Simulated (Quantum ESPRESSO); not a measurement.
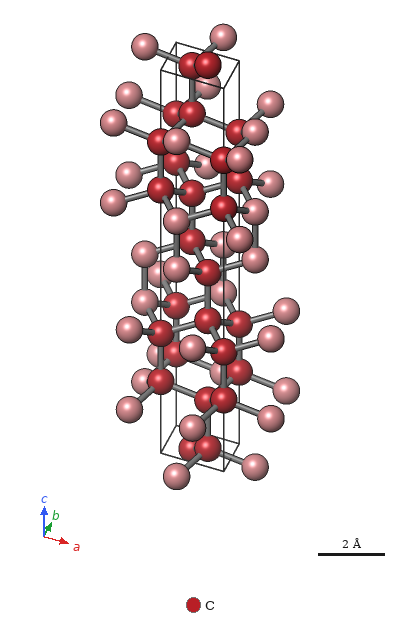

**Figure 1.** The structure (ball-and-stick view of the cell of the calculation, seen at an oblique angle; neighbours outside the cell are drawn fainter). An atom can appear more than once, as a periodic image. Near neighbours in the periodic cell (some may lie outside the picture): C has 4 C at 1.54 Å.

# C: relaxation of cell and atoms

The run: relaxation of cell and atoms of C (12 atoms in the cell). Method and program: Kohn-Sham DFT of a periodic cell, PBE with D4, PseudoDojo 0.4.1 SR PBE standard, no spin polarisation (Quantum ESPRESSO 7.5).

The structure derives from an entry of the Crystallography Open Database.

**What the program printed**
```
Step          Energy          fmax
LBFGS:    0    -1967.871704        0.329633
LBFGS:    1    -1967.881293        0.194974
LBFGS:    2    -1967.885926        0.171138
LBFGS:    3    -1967.887074        0.155724
LBFGS:    4    -1967.891366        0.105115
LBFGS:    5    -1967.893342        0.075158
LBFGS:    6    -1967.893975        0.019687
converged True
cell (A) [  2.51017   2.51017  12.37737  90.       90.      120.     ]
energy -1967.89397537 eV
forces (eV/A)
[[ 0.       -0.       -0.019652]
 [-0.        0.        0.019652]
 [-0.        0.       -0.019652]
 [ 0.       -0.        0.019652]
 [ 0.       -0.       -0.009534]
 [-0.        0.        0.009534]
 [-0.        0.       -0.009534]
 [ 0.       -0.        0.009534]
 [ 0.       -0.       -0.01695 ]
 [-0.        0.        0.01695 ]
 [-0.        0.       -0.01695 ]
 [ 0.       -0.        0.01695 ]]
stress (eV/A^3, Voigt)
[-0.00108266 -0.00108266 -0.00135246  0.          0.         -0.        ]
Fermi level 16.8676 eV
D4 part -2.57545734 eV
```

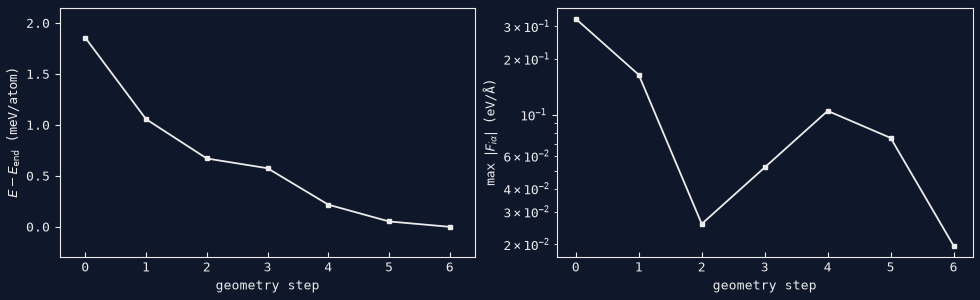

**Figure 2.** Progress of the relaxation, step by step (steps are counted from 0). After 6 geometry steps the energy has fallen by 1.9 meV per atom. The largest force component goes from 0.33 to 0.02 eV/Å. The largest moves relative to the cell, 0.010 Å, are those of C1, C2, C3 and C4. Cell: a = b 2.522 → 2.510 Å (−0.5 %), c 12.356 → 12.377 Å (+0.2 %). Volume −0.8 %. Among the contacts that change: C10–C11 1.544 → 1.564 Å, C1–C11 1.544 → 1.539 Å. The space group stays P6_3/mmc (No. 194). (Atoms are counted from 1 in the order of the input.)

This output came from the following input.

**Input**
```python
import numpy as np
from ase.calculators.espresso import Espresso, EspressoProfile
import spglib
from ase import Atoms
from ase.io import read

atoms = read('C.cif')
cell, pos, num = spglib.standardize_cell((atoms.cell[:], atoms.get_scaled_positions(), atoms.numbers), to_primitive=True, symprec=1e-4)
atoms = Atoms(numbers=num, cell=cell, scaled_positions=pos, pbc=True)

input_data = {
    'control': {'calculation': 'scf', 'prefix': 'pwscf', 'outdir': './tmp', 'tprnfor': True, 'tstress': True, 'disk_io': 'low'},
    'system': {'ecutwfc': 82.0, 'nbnd': 33, 'occupations': 'smearing', 'smearing': 'fd', 'degauss': 0.00367493},
    'electrons': {'conv_thr': 2.4e-09, 'electron_maxstep': 120, 'mixing_beta': 0.5},
}
pseudopotentials = {'C': 'C.upf'}
profile = EspressoProfile(command='pw.x', pseudo_dir='pseudo')
dft = Espresso(profile=profile, input_data=input_data, pseudopotentials=pseudopotentials, kpts=(12, 12, 3), koffset=(0, 0, 0))
from ase.calculators.mixing import SumCalculator
from dftd4.ase import DFTD4
d4 = DFTD4(method='pbe')
atoms.calc = SumCalculator([dft, d4])

from ase.optimize import LBFGS
from ase.filters import FrechetCellFilter
done = LBFGS(FrechetCellFilter(atoms), trajectory='opt.traj').run(fmax=0.02, steps=30)
print('converged', done)
print('cell (A)', np.round(atoms.cell.cellpar(), 5))
print(f'energy {atoms.get_potential_energy():.8f} eV')
print('forces (eV/A)')
print(np.round(atoms.get_forces(), 6))
print('stress (eV/A^3, Voigt)')
print(np.round(atoms.get_stress(), 8))
print(f'Fermi level {dft.get_fermi_level():.4f} eV')
print(f'D4 part {d4.get_potential_energy(atoms):.8f} eV')
atoms.write('final.traj')
```

**File C.cif**
```
data_C
_cell_length_a 2.52210000
_cell_length_b 2.52210000
_cell_length_c 12.35570000
_cell_angle_alpha 90.00000000
_cell_angle_beta 90.00000000
_cell_angle_gamma 120.00000000
_space_group_name_H-M_alt 'P6_3/mmc'
_space_group_name_Hall '-P 6c 2c'
_space_group_IT_number 194
loop_
_space_group_symop_operation_xyz
'x,y,z'
'-x,-y,-z'
'x-y,x,z+1/2'
'-x+y,-x,-z+1/2'
'-y,x-y,z'
'y,-x+y,-z'
'-x,-y,z+1/2'
'x,y,-z+1/2'
'-x+y,-x,z'
'x-y,x,-z'
'y,-x+y,z+1/2'
'-y,x-y,-z+1/2'
'-y,-x,-z+1/2'
'y,x,z+1/2'
'-x,-x+y,-z'
'x,x-y,z'
'-x+y,y,-z+1/2'
'x-y,-y,z+1/2'
'y,x,-z'
'-y,-x,z'
'x,x-y,-z+1/2'
'-x,-x+y,z+1/2'
'x-y,-y,-z'
'-x+y,y,z'
loop_
_atom_site_label
_atom_site_type_symbol
_atom_site_symmetry_multiplicity
_atom_site_Wyckoff_symbol
_atom_site_fract_x
_atom_site_fract_y
_atom_site_fract_z
_atom_site_occupancy
C1 C 4 f 0.6666666667 0.3333333333 0.3541700000 1
C2 C 4 f 0.6666666667 0.3333333333 0.4791700000 1
C3 C 4 e 0.0000000000 0.0000000000 0.8125000000 1
```

Launched with:
```bash
OMP_NUM_THREADS=1 python run.py
```

**Key numbers**

| quantity | value |
| --- | --- |
| outcome | converged |
| space group (tolerance 0.01 Å) | P6₃/mmc (194) |
| electrons treated | 48 |
| free energy | −1967.8941 eV |
| dispersion energy | −2.5755 eV |
| Fermi energy | 16.868 eV |
| gap on the k-point mesh | 4.53 eV |
| pressure | 0.19 GPa |
| final volume | 67.54 Å³ |
| largest force (length of the vector) at the end | 0.020 eV/Å |
| final cell | a = 2.510 Å, b = 2.510 Å, c = 12.377 Å, α = 90.00°, β = 90.00°, γ = 120.00° |
| hardware | 1 thread of Arm Neoverse V2, 24 GiB of memory available, shared host |
| wall time | 15 min |
| peak memory | 0.18 GiB |
